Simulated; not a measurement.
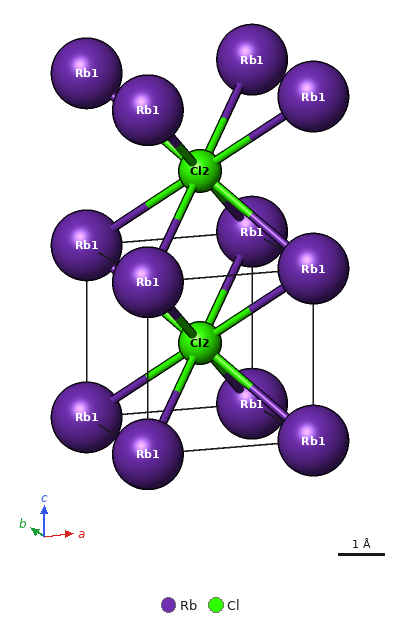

Fig. 1: The structure as given in the input (ball-and-stick view of the cell of the calculation, repeated 1 × 1 × 2, seen slightly off an axis; atoms are numbered from 1 in the order of the input). Near neighbours in the crystal (not all of them lie inside the picture): Rb has 8 Cl at 3.37 Å; Cl has 8 Rb at 3.37 Å.

Elastic-constant calculation of RbCl (part 1 of 2)

- system: RbCl (Pm-3m, 2 atoms in the cell)
- method: DFT, PBEsol, all-electron LAPW, Ueff = -5 eV on Cl p, no spin polarisation

The structure derives from an entry of the Crystallography Open Database. Some settings of this run were made unusual or wrong on purpose. Figures and captions count atoms from 1; the log counts them from 0 in places.

Input
```yaml
crystal:
  lattice:
    - [3.88638761303, 0.0, 0.0]
    - [0.0, 3.88638761303, 0.0]
    - [0.0, 0.0, 3.88638761303]
  atoms:
    - { symbol: Rb, position: [0.0, 0.0, 0.0] }
    - { symbol: Cl, position: [0.5, 0.5, 0.5] }
kpoints:
  mp_grid: { grid: [6, 6, 6] }
scf:
  occupations: { method: fixed }
  max_iter: 50
hamiltonian:
  xc: pbesol
  pseudopotentials: { kind: all_electron, lapw: { basis_error: 0.0005 } }
  hubbard: { sites: [{ species: Cl, l: p, u_eff: -5.0 }] }
elastic:
  mode: relaxed_ion
  stencil: four_point
  amplitude: 0.008
```

Hardware: 1 thread of Intel Xeon (Sapphire Rapids), 64 GiB of memory available, shared host.

Launched with:
```bash
dft run input.yaml --threads 1 --pin off --max-ram 2048MiB --backend cpu --events-out ev --progress --plain --runs-dir out
```

Output
```
Rb: projections on atomic orbitals take those of the free atom 1s2 2s2 2p6 3s2 3p6 3d10 4s2 4p6 5s1, of charge +0.00 (hamiltonian.pseudopotentials.projection_atoms)
Cl: projections on atomic orbitals take those of the free atom 1s2 2s2 2p6 3s2 3p5, of charge +0.00 (hamiltonian.pseudopotentials.projection_atoms)
LAPW: plane waves up to 6.082 Å⁻¹, error target 5.0e-4 eV per atom; small_component_spin mean_spin; Cl in spheres of 1.602 Å, 15 of its electrons in bands, Dirac shells []; Rb in spheres of 1.662 Å, 25 of its electrons in bands, Dirac shells [] (how accurate: hamiltonian.pseudopotentials.lapw.basis_error, Limitations)
Engine: dft, x86_64-unknown-linux-gnu
Pseudopotentials: kind: all_electron
Pseudopotential: Rb, LAPW, valence charge 25, lapw/all_electron/scalar/gaussian/Rb, Koelling and Harmon's equation, gaussian nucleus
Pseudopotential: Cl, LAPW, valence charge 15, lapw/all_electron/scalar/gaussian/Cl, Koelling and Harmon's equation, gaussian nucleus
Functional definition: PBEsol
  exchange = pbesol_x
  correlation = pbesol_c
davidson cushion auto → on  (no smearing: the cushion is to keep the highest requested band from converging to the state above it; the Hubbard manifold alone would not arm it, block headroom 4 ≥ Hubbard manifold empty extent 1; pin scf.eigensolver.cushion to override)
Crystal: 2 atoms, lattice volume = 58.700 Å³
Basis set: ecut = 140.9485470966712 eV, 251 PW (Γ), exchange–correlation at level 2
Bands: 24, of which v1, the nominal top of the filled ones, is band 20 counted from 1 (19 counted from 0)
Symmetry: 48 space group operations
Space group: Pm-3m (ITA 221), of the structure as read, at distance tolerance 3.9e-5 Å
k-points: 20 of 216
Non-local potential: Rb, projectors of the file, none
Non-local potential: Cl, projectors of the file, none
Initial density: superposition of atomic densities (chi_scale 0.1, normalization cell, long waves kept (reshape's long-wave potential 0.00 eV rms))
Initial wavefunctions: plane waves of lowest kinetic energy (no species holds an atomic orbital)
Functional: x = pbesol(κ = 0.804, μ = 0.12345679012345678), c = pbesol(β = 0.046)
iter 1 solved again at ethr=7.63e-4 eV; its pass at ethr=1.00e-1 eV (dr2=3.05e-1 eV) is discarded
SCF iter   1: F=—  HF=-93616.456575 eV  |F-HF|=—  |Δ(HF+E_count)|=         —  Δρ=1.40e-2  dr2=3.05e-1  ethr=7.63e-4  ⟨swp⟩=2.9  Hψ=2883  notcnv=0
preconditioner: auto → Resta (q_TF=auto, 2.559 Å⁻¹)  ε∞=2.8  [insulator: Δε(μ)=4.191 eV  Ē_g=13.449 eV  n_scr=18 (ndim 8)  ℏωp=18.1 eV  f_vac=0.021  ε∞_Penn≈2.8]
SCF iter   2: F=—  HF=-93616.095985 eV  |F-HF|=—  |Δ(HF+E_count)|=   3.61e-1  Δρ=5.41e-3  dr2=5.11e-2  ethr=7.63e-4  ⟨swp⟩=3.0  Hψ=1623  notcnv=0
SCF iter   3: F=—  HF=-93616.058663 eV  |F-HF|=—  |Δ(HF+E_count)|=   3.73e-2  Δρ=3.84e-3  dr2=2.64e-2  ethr=1.28e-4  ⟨swp⟩=2.0  Hψ=1590  notcnv=0
iter 4 solved again at ethr=3.61e-6 eV; its pass at ethr=6.61e-5 eV (dr2=1.44e-3 eV) is discarded
SCF iter   4: F=—  HF=-93616.051705 eV  |F-HF|=—  |Δ(HF+E_count)|=   6.96e-3  Δρ=9.24e-4  dr2=1.44e-3  ethr=3.61e-6  ⟨swp⟩=2.0  Hψ=2581  notcnv=0
SCF iter   5: F=—  HF=-93616.052479 eV  |F-HF|=—  |Δ(HF+E_count)|=   7.75e-4  Δρ=1.93e-4  dr2=7.11e-5  ethr=3.61e-6  ⟨swp⟩=3.0  Hψ=1675  notcnv=0
SCF iter   6: F=—  HF=-93616.052472 eV  |F-HF|=—  |Δ(HF+E_count)|=   7.63e-6  Δρ=3.91e-5  dr2=2.35e-6  ethr=1.78e-7  ⟨swp⟩=3.0  Hψ=1647  notcnv=0
SCF iter   7: F=—  HF=-93616.052469 eV  |F-HF|=—  |Δ(HF+E_count)|=   2.17e-6  Δρ=1.79e-5  dr2=2.54e-7  ethr=5.87e-9  ⟨swp⟩=3.0  Hψ=1672  notcnv=0
SCF iter   8: F=—  HF=-93616.052470 eV  |F-HF|=—  |Δ(HF+E_count)|=   3.69e-7  Δρ=7.11e-6  dr2=4.33e-8  ethr=6.35e-10  ⟨swp⟩=3.0  Hψ=1718  notcnv=0
SCF iter   9: F=—  HF=-93616.052470 eV  |F-HF|=—  |Δ(HF+E_count)|=   1.94e-8  Δρ=1.35e-6  dr2=1.74e-9  ethr=1.08e-10  ⟨swp⟩=3.0  Hψ=1716  notcnv=0
SCF iter  10: F=—  HF=-93616.052470 eV  |F-HF|=—  |Δ(HF+E_count)|=   1.98e-9  Δρ=1.90e-7  dr2=2.25e-11  ethr=4.79e-12 (applied; sched 4.35e-12)  ⟨swp⟩=3.0  Hψ=1709  notcnv=0
SCF iter  11: F=—  HF=-93616.052470 eV  |F-HF|=—  |Δ(HF+E_count)|=  4.37e-11  Δρ=4.37e-8  dr2=1.25e-12  ethr=4.37e-12 (applied; sched 1.00e-12)  ⟨swp⟩=2.0  Hψ=1592  notcnv=0
SCF iter  12: F=—  HF=-93616.052470 eV  |F-HF|=—  |Δ(HF+E_count)|=  1.60e-10  Δρ=9.04e-9  dr2=5.97e-14  ethr=4.37e-12 (applied; sched 1.00e-12)  ⟨swp⟩=2.0  Hψ=1592  notcnv=0
SCF iter  13: F=-93616.052470 eV  HF=-93616.052470 eV  |F-HF|=5.82e-11  |Δ(HF+E_count)|=    0.00e0  Δρ=2.40e-9  dr2=6.13e-15  ethr=4.37e-12 (applied; sched 1.00e-12)  ⟨swp⟩=2.0  Hψ=1592  notcnv=0
SCF 1 converged in 13 iterations: F = -93616.052470 eV  dr2 = 6.13e-15
Crystal: 2 atoms, lattice volume = 57.761 Å³
Basis set: ecut = 142.47233362502936 eV, 251 PW (Γ), exchange–correlation at level 2
Symmetry: 16 space group operations
k-points: 40 of 216
Initial density: handed on by an earlier stage of this run
Initial wavefunctions: plane waves of lowest kinetic energy (no species holds an atomic orbital; no wavefunctions were taken with the density)
iter 1 solved again at ethr=7.12e-8 eV; its pass at ethr=1.00e-1 eV (dr2=2.85e-5 eV) is discarded
SCF iter   1: F=—  HF=-93616.048563 eV  |F-HF|=—  |Δ(HF+E_count)|=         —  Δρ=1.71e-4  dr2=3.21e-5  ethr=7.12e-8  ⟨swp⟩=6.3  Hψ=7768  notcnv=0
preconditioner: auto → Resta (q_TF=auto, 2.566 Å⁻¹)  ε∞=2.9  [insulator: Δε(μ)=3.036 eV  Ē_g=13.173 eV  n_scr=18 (ndim 8)  ℏωp=18.3 eV  f_vac=0.135  ε∞_Penn≈2.9]
SCF iter   2: F=—  HF=-93616.048550 eV  |F-HF|=—  |Δ(HF+E_count)|=   1.34e-5  Δρ=8.71e-5  dr2=7.76e-6  ethr=7.12e-8  ⟨swp⟩=3.0  Hψ=3305  notcnv=0
SCF iter   3: F=—  HF=-93616.048552 eV  |F-HF|=—  |Δ(HF+E_count)|=   2.58e-6  Δρ=5.94e-5  dr2=4.20e-6  ethr=1.94e-8  ⟨swp⟩=3.0  Hψ=3255  notcnv=0
iter 4 solved again at ethr=7.27e-10 eV; its pass at ethr=1.05e-8 eV (dr2=2.91e-7 eV) is discarded
SCF iter   4: F=—  HF=-93616.048554 eV  |F-HF|=—  |Δ(HF+E_count)|=   1.77e-6  Δρ=1.41e-5  dr2=2.90e-7  ethr=7.27e-10  ⟨swp⟩=2.0  Hψ=5489  notcnv=0
SCF iter   5: F=—  HF=-93616.048554 eV  |F-HF|=—  |Δ(HF+E_count)|=   1.47e-7  Δρ=2.01e-6  dr2=3.59e-9  ethr=7.26e-10  ⟨swp⟩=3.0  Hψ=3437  notcnv=0
SCF iter   6: F=—  HF=-93616.048554 eV  |F-HF|=—  |Δ(HF+E_count)|=   1.00e-8  Δρ=7.80e-7  dr2=4.35e-10  ethr=8.98e-12  ⟨swp⟩=3.0  Hψ=3347  notcnv=0
SCF iter   7: F=—  HF=-93616.048554 eV  |F-HF|=—  |Δ(HF+E_count)|=   4.26e-9  Δρ=3.64e-7  dr2=9.69e-11  ethr=4.57e-12 (applied; sched 1.09e-12)  ⟨swp⟩=3.0  Hψ=3273  notcnv=0
SCF iter   8: F=—  HF=-93616.048554 eV  |F-HF|=—  |Δ(HF+E_count)|=  4.80e-10  Δρ=6.73e-8  dr2=4.48e-12  ethr=4.47e-12 (applied; sched 1.00e-12)  ⟨swp⟩=2.9  Hψ=3225  notcnv=0
SCF iter   9: F=—  HF=-93616.048554 eV  |F-HF|=—  |Δ(HF+E_count)|=  2.18e-10  Δρ=1.85e-8  dr2=2.84e-13  ethr=4.36e-12 (applied; sched 1.00e-12)  ⟨swp⟩=2.0  Hψ=3172  notcnv=0
SCF iter  10: F=-93616.048554 eV  HF=-93616.048554 eV  |F-HF|=4.37e-11  |Δ(HF+E_count)|=  1.16e-10  Δρ=2.92e-9  dr2=7.06e-15  ethr=4.36e-12 (applied; sched 1.00e-12)  ⟨swp⟩=2.0  Hψ=3172  notcnv=0
SCF 2 converged in 10 iterations: F = -93616.048554 eV  dr2 = 7.06e-15
Crystal: 2 atoms, lattice volume = 58.230 Å³
Basis set: ecut = 141.70532008575148 eV, 251 PW (Γ), exchange–correlation at level 2
iter 1 solved again at ethr=1.69e-8 eV; its pass at ethr=1.00e-1 eV (dr2=6.78e-6 eV) is discarded
SCF iter   1: F=—  HF=-93616.051051 eV  |F-HF|=—  |Δ(HF+E_count)|=         —  Δρ=8.58e-5  dr2=8.35e-6  ethr=1.69e-8  ⟨swp⟩=6.9  Hψ=8187  notcnv=0
preconditioner: auto → Resta (q_TF=auto, 2.563 Å⁻¹)  ε∞=2.9  [insulator: Δε(μ)=3.028 eV  Ē_g=13.156 eV  n_scr=18 (ndim 8)  ℏωp=18.2 eV  f_vac=0.135  ε∞_Penn≈2.9]
SCF iter   2: F=—  HF=-93616.051048 eV  |F-HF|=—  |Δ(HF+E_count)|=   3.48e-6  Δρ=4.36e-5  dr2=2.03e-6  ethr=1.69e-8  ⟨swp⟩=3.0  Hψ=3314  notcnv=0
SCF iter   3: F=—  HF=-93616.051048 eV  |F-HF|=—  |Δ(HF+E_count)|=   6.15e-7  Δρ=3.01e-5  dr2=1.12e-6  ethr=5.06e-9  ⟨swp⟩=3.0  Hψ=3253  notcnv=0
iter 4 solved again at ethr=1.79e-10 eV; its pass at ethr=2.79e-9 eV (dr2=7.18e-8 eV) is discarded
SCF iter   4: F=—  HF=-93616.051049 eV  |F-HF|=—  |Δ(HF+E_count)|=   4.69e-7  Δρ=6.91e-6  dr2=7.16e-8  ethr=1.79e-10  ⟨swp⟩=2.0  Hψ=5498  notcnv=0
SCF iter   5: F=—  HF=-93616.051049 eV  |F-HF|=—  |Δ(HF+E_count)|=   3.20e-8  Δρ=9.73e-7  dr2=8.44e-10  ethr=1.79e-10  ⟨swp⟩=3.0  Hψ=3452  notcnv=0
SCF iter   6: F=—  HF=-93616.051049 eV  |F-HF|=—  |Δ(HF+E_count)|=   5.25e-9  Δρ=3.77e-7  dr2=1.06e-10  ethr=4.58e-12 (applied; sched 2.11e-12)  ⟨swp⟩=3.0  Hψ=3304  notcnv=0
SCF iter   7: F=—  HF=-93616.051049 eV  |F-HF|=—  |Δ(HF+E_count)|=   1.92e-9  Δρ=1.78e-7  dr2=2.43e-11  ethr=4.36e-12 (applied; sched 1.00e-12)  ⟨swp⟩=2.0  Hψ=3179  notcnv=0
SCF iter   8: F=—  HF=-93616.051049 eV  |F-HF|=—  |Δ(HF+E_count)|=  1.46e-11  Δρ=2.93e-8  dr2=8.96e-13  ethr=4.36e-12 (applied; sched 1.00e-12)  ⟨swp⟩=2.0  Hψ=3179  notcnv=0
SCF iter   9: F=-93616.051049 eV  HF=-93616.051049 eV  |F-HF|=1.46e-11  |Δ(HF+E_count)|=  5.82e-11  Δρ=9.16e-9  dr2=6.96e-14  ethr=4.36e-12 (applied; sched 1.00e-12)  ⟨swp⟩=2.0  Hψ=3179  notcnv=0
SCF 3 converged in 9 iterations: F = -93616.051049 eV  dr2 = 6.96e-14
Crystal: 2 atoms, lattice volume = 59.170 Å³
Basis set: ecut = 140.20179763809531 eV, 251 PW (Γ), exchange–correlation at level 2
iter 1 solved again at ethr=2.96e-8 eV; its pass at ethr=1.00e-1 eV (dr2=1.18e-5 eV) is discarded
SCF iter   1: F=—  HF=-93616.052852 eV  |F-HF|=—  |Δ(HF+E_count)|=         —  Δρ=8.61e-5  dr2=9.02e-6  ethr=2.96e-8  ⟨swp⟩=6.7  Hψ=8071  notcnv=0
preconditioner: auto → Resta (q_TF=auto, 2.556 Å⁻¹)  ε∞=2.9  [insulator: Δε(μ)=2.976 eV  Ē_g=13.121 eV  n_scr=18 (ndim 8)  ℏωp=18.1 eV  f_vac=0.138  ε∞_Penn≈2.9]
SCF iter   2: F=—  HF=-93616.052848 eV  |F-HF|=—  |Δ(HF+E_count)|=   3.80e-6  Δρ=4.36e-5  dr2=2.20e-6  ethr=2.26e-8  ⟨swp⟩=3.0  Hψ=3306  notcnv=0
SCF iter   3: F=—  HF=-93616.052849 eV  |F-HF|=—  |Δ(HF+E_count)|=   6.35e-7  Δρ=3.06e-5  dr2=1.24e-6  ethr=5.50e-9  ⟨swp⟩=3.0  Hψ=3255  notcnv=0
iter 4 solved again at ethr=1.91e-10 eV; its pass at ethr=3.10e-9 eV (dr2=7.62e-8 eV) is discarded
SCF iter   4: F=—  HF=-93616.052849 eV  |F-HF|=—  |Δ(HF+E_count)|=   4.86e-7  Δρ=6.92e-6  dr2=7.61e-8  ethr=1.91e-10  ⟨swp⟩=2.0  Hψ=5505  notcnv=0
SCF iter   5: F=—  HF=-93616.052849 eV  |F-HF|=—  |Δ(HF+E_count)|=   4.59e-8  Δρ=9.63e-7  dr2=8.29e-10  ethr=1.90e-10  ⟨swp⟩=3.0  Hψ=3462  notcnv=0
SCF iter   6: F=—  HF=-93616.052849 eV  |F-HF|=—  |Δ(HF+E_count)|=   5.89e-9  Δρ=3.67e-7  dr2=1.08e-10  ethr=4.58e-12 (applied; sched 2.07e-12)  ⟨swp⟩=3.0  Hψ=3306  notcnv=0
SCF iter   7: F=—  HF=-93616.052849 eV  |F-HF|=—  |Δ(HF+E_count)|=   1.72e-9  Δρ=1.77e-7  dr2=2.56e-11  ethr=4.37e-12 (applied; sched 1.00e-12)  ⟨swp⟩=2.0  Hψ=3186  notcnv=0
SCF iter   8: F=—  HF=-93616.052849 eV  |F-HF|=—  |Δ(HF+E_count)|=  1.75e-10  Δρ=2.56e-8  dr2=7.40e-13  ethr=4.37e-12 (applied; sched 1.00e-12)  ⟨swp⟩=2.0  Hψ=3186  notcnv=0
SCF iter   9: F=-93616.052849 eV  HF=-93616.052849 eV  |F-HF|=2.91e-11  |Δ(HF+E_count)|=  1.02e-10  Δρ=8.65e-9  dr2=6.26e-14  ethr=4.37e-12 (applied; sched 1.00e-12)  ⟨swp⟩=2.0  Hψ=3186  notcnv=0
SCF 4 converged in 9 iterations: F = -93616.052849 eV  dr2 = 6.26e-14
Crystal: 2 atoms, lattice volume = 59.639 Å³
Basis set: ecut = 139.46486096427554 eV, 251 PW (Γ), exchange–correlation at level 2
iter 1 solved again at ethr=1.07e-7 eV; its pass at ethr=1.00e-1 eV (dr2=4.26e-5 eV) is discarded
SCF iter   1: F=—  HF=-93616.052240 eV  |F-HF|=—  |Δ(HF+E_count)|=         —  Δρ=1.72e-4  dr2=3.75e-5  ethr=1.07e-7  ⟨swp⟩=6.1  Hψ=7509  notcnv=0
preconditioner: auto → Resta (q_TF=auto, 2.553 Å⁻¹)  ε∞=2.9  [insulator: Δε(μ)=2.934 eV  Ē_g=13.103 eV  n_scr=18 (ndim 8)  ℏωp=18.0 eV  f_vac=0.144  ε∞_Penn≈2.9]
SCF iter   2: F=—  HF=-93616.052224 eV  |F-HF|=—  |Δ(HF+E_count)|=   1.58e-5  Δρ=8.72e-5  dr2=9.18e-6  ethr=9.37e-8  ⟨swp⟩=3.0  Hψ=3308  notcnv=0
SCF iter   3: F=—  HF=-93616.052226 eV  |F-HF|=—  |Δ(HF+E_count)|=   2.41e-6  Δρ=6.20e-5  dr2=5.25e-6  ethr=2.30e-8  ⟨swp⟩=3.0  Hψ=3254  notcnv=0
iter 4 solved again at ethr=7.53e-10 eV; its pass at ethr=1.31e-8 eV (dr2=3.01e-7 eV) is discarded
SCF iter   4: F=—  HF=-93616.052228 eV  |F-HF|=—  |Δ(HF+E_count)|=   2.03e-6  Δρ=1.36e-5  dr2=3.01e-7  ethr=7.53e-10  ⟨swp⟩=2.0  Hψ=5510  notcnv=0
SCF iter   5: F=—  HF=-93616.052229 eV  |F-HF|=—  |Δ(HF+E_count)|=   1.65e-7  Δρ=1.88e-6  dr2=3.20e-9  ethr=7.52e-10  ⟨swp⟩=3.0  Hψ=3469  notcnv=0
SCF iter   6: F=—  HF=-93616.052229 eV  |F-HF|=—  |Δ(HF+E_count)|=   1.21e-8  Δρ=7.03e-7  dr2=4.15e-10  ethr=8.00e-12  ⟨swp⟩=3.0  Hψ=3363  notcnv=0
SCF iter   7: F=—  HF=-93616.052229 eV  |F-HF|=—  |Δ(HF+E_count)|=   3.58e-9  Δρ=3.47e-7  dr2=1.04e-10  ethr=4.58e-12 (applied; sched 1.04e-12)  ⟨swp⟩=3.0  Hψ=3288  notcnv=0
SCF iter   8: F=—  HF=-93616.052229 eV  |F-HF|=—  |Δ(HF+E_count)|=  8.73e-11  Δρ=4.77e-8  dr2=2.61e-12  ethr=4.58e-12 (applied; sched 1.00e-12)  ⟨swp⟩=3.0  Hψ=3277  notcnv=0
SCF iter   9: F=—  HF=-93616.052229 eV  |F-HF|=—  |Δ(HF+E_count)|=  1.02e-10  Δρ=1.45e-8  dr2=1.87e-13  ethr=4.37e-12 (applied; sched 1.00e-12)  ⟨swp⟩=2.0  Hψ=3190  notcnv=0
SCF iter  10: F=-93616.052229 eV  HF=-93616.052229 eV  |F-HF|=5.82e-11  |Δ(HF+E_count)|=  1.46e-11  Δρ=2.37e-9  dr2=5.57e-15  ethr=4.37e-12 (applied; sched 1.00e-12)  ⟨swp⟩=2.0  Hψ=3190  notcnv=0
SCF 5 converged in 10 iterations: F = -93616.052229 eV  dr2 = 5.57e-15
Crystal: 2 atoms, lattice volume = 58.696 Å³
Basis set: ecut = 140.95456122210183 eV, 251 PW (Γ), exchange–correlation at level 2
Symmetry: 8 space group operations
k-points: 52 of 216
iter 1 solved again at ethr=7.77e-8 eV; its pass at ethr=1.00e-1 eV (dr2=3.11e-5 eV) is discarded
```

The run behind this (2 atoms in its input) took 55 s of wall time on one thread of Intel Xeon Platinum 8488C (Sapphire Rapids). The machine was shared with other jobs. The program was a development build.
